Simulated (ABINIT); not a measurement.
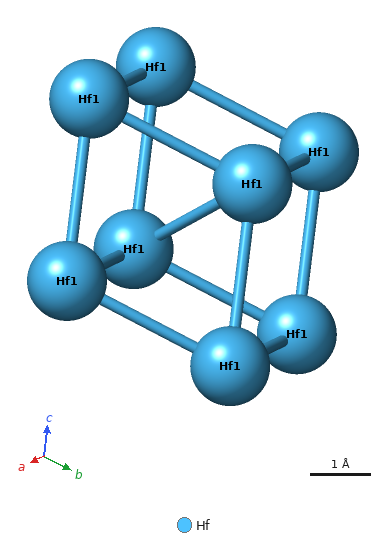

The structure (ball-and-stick view of the cell of the calculation, seen slightly off an axis; atoms are numbered from 1 in the order of the input). An atom can appear more than once, as a periodic image. Near neighbours in the periodic cell (some may lie outside the picture): Hf has 8 Hf at 3.13 Å.

Run report: Hf, optical-spectrum calculation (part 1 of 2)

The run: optical-spectrum calculation of Hf (1 atom in the cell). Method and program: Kohn-Sham DFT of a periodic cell, LDA, HGH LDA semicore, no spin polarisation (ABINIT 10.8.3).

The structure derives from an entry of the Crystallography Open Database.

What the program printed
```
.Version 10.8.3 of ABINIT
 DATASET    1 : space group Im -3 m (#229); Bravais cI (body-center cubic)
================================================================================
 Values of the parameters that define the memory need for DATASET  1.
     intxc =       0    ionmov =       0      iscf =       7    lmnmax =       7
     lnmax =       7     mgfft =      36  mpssoang =       3    mqgrid =    3001
     natom =       1  nloc_mem =       1    nspden =       1   nspinor =       1
    nsppol =       1      nsym =      48    n1xccc =       0    ntypat =       1
    occopt =       3   xclevel =       1
       mpw =        1796          nfft =       46656          nkpt =         112
================================================================================
================================================================================

 DATASET    2 : space group Im -3 m (#229); Bravais cI (body-center cubic)
================================================================================
 Values of the parameters that define the memory need for DATASET  2.
     intxc =       0    ionmov =       0      iscf =      -3    lmnmax =       7
     lnmax =       7     mgfft =      36  mpssoang =       3    mqgrid =    3001
     natom =       1  nloc_mem =       1    nspden =       1   nspinor =       1
    nsppol =       1      nsym =      48    n1xccc =       0    ntypat =       1
    occopt =       3   xclevel =       1
       mpw =        1796          nfft =       46656          nkpt =         112
================================================================================
================================================================================

 DATASET    3 : space group Im -3 m (#229); Bravais cI (body-center cubic)
================================================================================
 Values of the parameters that define the memory need for DATASET  3.
     intxc =       0    ionmov =       0      iscf =       7    lmnmax =       7
     lnmax =       7     mgfft =      36  mpssoang =       3    mqgrid =    3001
     natom =       1  nloc_mem =       1    nspden =       1   nspinor =       1
    nsppol =       1      nsym =      48    n1xccc =       0    ntypat =       1
    occopt =       3   xclevel =       1
       mpw =        1796          nfft =       46656          nkpt =         112
================================================================================
================================================================================

--------------------------------------------------------------------------------
------------- Echo of variables that govern the present computation ------------
--------------------------------------------------------------------------------
 -outvars: echo values of preprocessed input variables --------
            acell      5.9079484967E+00  5.9079484967E+00  5.9079484967E+00 Bohr
              amu      1.78490000E+02
             ecut      3.80000000E+01 Hartree
           getden1          0
           getden2          1
           getden3          0
           getwfk1          0
           getwfk2          0
           getwfk3          2
             iscf1          7
             iscf2         -3
             iscf3          7
              ixc           7
           jdtset        1    2    3
                       outvar_i_n : Printing only first  50 k-points.
         kptrlatt       12    0   12      0   12   12    -12  -12    0
          kptrlen      8.18629357E+01
            natom           1
            nband1         10
            nband2         22
            nband3         18
           nbdbuf1          0
           nbdbuf2          4
           nbdbuf3          0
           ndtset           3
            ngfft          36      36      36
             nkpt         112
            nstep1         80
            nstep2        120
            nstep3         80
             nsym          48
           ntypat           1
                       prtocc : prtvol=0, do not print more k-points.
                       prtocc : prtvol=0, do not print more k-points.
                       prtocc : prtvol=0, do not print more k-points.
           occopt           3
        optdriver1          0
        optdriver2          0
        optdriver3          8
           prtden1          1
           prtden2          0
           prtden3          1
        prtebands           0
           prteig           0
           prtevk1          0
           prtevk2          0
           prtevk3          1
            prtwf1          0
            prtwf2          1
            prtwf3          1
            rprim     -5.7735026920E-01  5.7735026920E-01  5.7735026920E-01
                       5.7735026920E-01 -5.7735026920E-01  5.7735026920E-01
                       5.7735026920E-01  5.7735026920E-01 -5.7735026920E-01
           shiftk      5.00000000E-01  5.00000000E-01 -5.00000000E-01
          spgroup         229
           tolvrs1     1.00000000E-12
           tolvrs2     0.00000000E+00
           tolvrs3     0.00000000E+00
           tolwfr1     0.00000000E+00
           tolwfr2     1.00000000E-12
           tolwfr3     0.00000000E+00
           tsmear      3.67493222E-03 Hartree
            typat      1
         wfk_task1          0
         wfk_task2          0
         wfk_task3          7
                       outvars : Printing only first  50 k-points.
            znucl       72.00000

================================================================================

 chkinp: Checking input parameters for consistency, jdtset=   1.

 chkinp: Checking input parameters for consistency, jdtset=   2.

 chkinp: Checking input parameters for consistency, jdtset=   3.

================================================================================
== DATASET  1 ==================================================================

--- !DatasetInfo
iteration_state: {dtset: 1, }
dimensions: {natom: 1, nkpt: 112, mband: 10, nsppol: 1, nspinor: 1, nspden: 1, mpw: 1796, }
cutoff_energies: {ecut:  38.0, pawecutdg:  -1.0, }
electrons: {nelect:   1.20000000E+01, charge:   0.00000000E+00, occopt:   3.00000000E+00, tsmear:   3.67493222E-03, }
meta: {optdriver: 0, ionmov: 0, optcell: 0, iscf: 7, paral_kgb: 0, }
...

 Exchange-correlation functional for the present dataset will be:
  LDA: Perdew-Wang 92 LSD fit to Ceperley-Alder data - ixc=7
  J.P.Perdew and Y.Wang, PRB 45, 13244 (1992)

 Real(R)+Recip(G) space primitive vectors, cartesian coordinates (Bohr,Bohr^-1):
 R(1)= -3.4109557  3.4109557  3.4109557  G(1)=  0.0000000  0.1465865  0.1465865
 R(2)=  3.4109557 -3.4109557  3.4109557  G(2)=  0.1465865  0.0000000  0.1465865
 R(3)=  3.4109557  3.4109557 -3.4109557  G(3)=  0.1465865  0.1465865  0.0000000
 Unit cell volume ucvol=  1.5874067E+02 bohr^3
 Angles (23,13,12)=  1.09471221E+02  1.09471221E+02  1.09471221E+02 degrees

 getcut: wavevector=  0.0000  0.0000  0.0000  ngfft=  36  36  36
         ecut(hartree)=     38.000   => boxcut(ratio)=   2.19588

--- Pseudopotential description ------------------------------------------------
- pspini: atom type   1  psp file is ./Hf_sc.hgh
  72.00000  12.00000     10605                znucl, zion, pspdat
    3    1    2    0      2001   0.00000      pspcod,pspxc,lmax,lloc,mmax,r2well

 pspatm : COMMENT -
  the projectors are not normalized,
  so that the KB energies are not consistent with
  definition in PRB44, 8503 (1991).
  However, this does not influence the results obtained hereafter.

   5.06858235E+02                                ecore*ucvol(ha*bohr**3)
--------------------------------------------------------------------------------

================================================================================

--- !BeginCycle
iteration_state: {dtset: 1, }
solver: {iscf: 7, nstep: 80, nline: 4, wfoptalg: 0, }
tolerances: {tolvrs: 1.00E-12, }
...

     iter   Etot(hartree)      deltaE(h)  residm     vres2
 ETOT  1  -49.142022101376    -4.914E+01 2.056E-01 7.330E+03
 ETOT  2  -50.115735056165    -9.737E-01 7.801E-03 1.916E+02
 ETOT  3  -50.142871270645    -2.714E-02 1.123E-02 1.982E-01
 ETOT  4  -50.142902982234    -3.171E-05 3.625E-03 4.082E-03
 ETOT  5  -50.142903407026    -4.248E-07 2.615E-03 2.072E-05
 ETOT  6  -50.142903409438    -2.413E-09 1.410E-03 3.537E-07
 ETOT  7  -50.142903409480    -4.158E-11 1.930E-04 6.109E-10
 ETOT  8  -50.142903409479     2.274E-13 9.668E-05 3.336E-13

 At SCF step    8       vres2   =  3.34E-13 < tolvrs=  1.00E-12 =>converged.

 Cartesian components of stress tensor (hartree/bohr^3)
  sigma(1 1)=  4.35129206E-04  sigma(3 2)=  0.00000000E+00
  sigma(2 2)=  4.35129206E-04  sigma(3 1)=  0.00000000E+00
  sigma(3 3)=  4.35129206E-04  sigma(2 1)=  0.00000000E+00

--- !ResultsGS
iteration_state: {dtset: 1, }
comment   : Summary of ground state results
lattice_vectors:
- [ -3.4109557,   3.4109557,   3.4109557, ]
- [  3.4109557,  -3.4109557,   3.4109557, ]
- [  3.4109557,   3.4109557,  -3.4109557, ]
lattice_lengths: [   5.90795,    5.90795,    5.90795, ]
lattice_angles: [109.471, 109.471, 109.471, ] # degrees, (23, 13, 12)
lattice_volume:   1.5874067E+02
convergence: {deltae:  2.274E-13, res2:  3.336E-13, residm:  9.668E-05, diffor: null, }
etotal    :  -5.01429034E+01
entropy   :   0.00000000E+00
fermie    :   2.09435490E-01
cartesian_stress_tensor: # hartree/bohr^3
- [  4.35129206E-04,   0.00000000E+00,   0.00000000E+00, ]
- [  0.00000000E+00,   4.35129206E-04,   0.00000000E+00, ]
- [  0.00000000E+00,   0.00000000E+00,   4.35129206E-04, ]
pressure_GPa:  -1.2802E+01
xred      :
- [  0.0000E+00,   0.0000E+00,   0.0000E+00, Hf]
cartesian_forces: # hartree/bohr
- [ -0.00000000E+00,  -0.00000000E+00,  -0.00000000E+00, ]
force_length_stats: {min:   0.00000000E+00, max:   0.00000000E+00, mean:   0.00000000E+00, }
...

 Integrated electronic density in atomic spheres:
 ------------------------------------------------
 Atom  Sphere_radius  Integrated_density
    1        2.00000          8.44017347
================================================================================

 ----iterations are completed or convergence reached----

 Mean square residual over all n,k,spin=   15.178E-08; max=  96.681E-06
 reduced coordinates (array xred) for    1 atoms
       0.000000000000      0.000000000000      0.000000000000
 rms dE/dt=  0.0000E+00; max dE/dt=  0.0000E+00; dE/dt below (all hartree)
    1       0.000000000000      0.000000000000      0.000000000000

 cartesian coordinates (angstrom) at end:
    1      0.00000000000000     0.00000000000000     0.00000000000000

 cartesian forces (hartree/bohr) at end:
    1     -0.00000000000000    -0.00000000000000    -0.00000000000000
 frms,max,avg= 0.0000000E+00 0.0000000E+00   0.000E+00  0.000E+00  0.000E+00 h/b
```
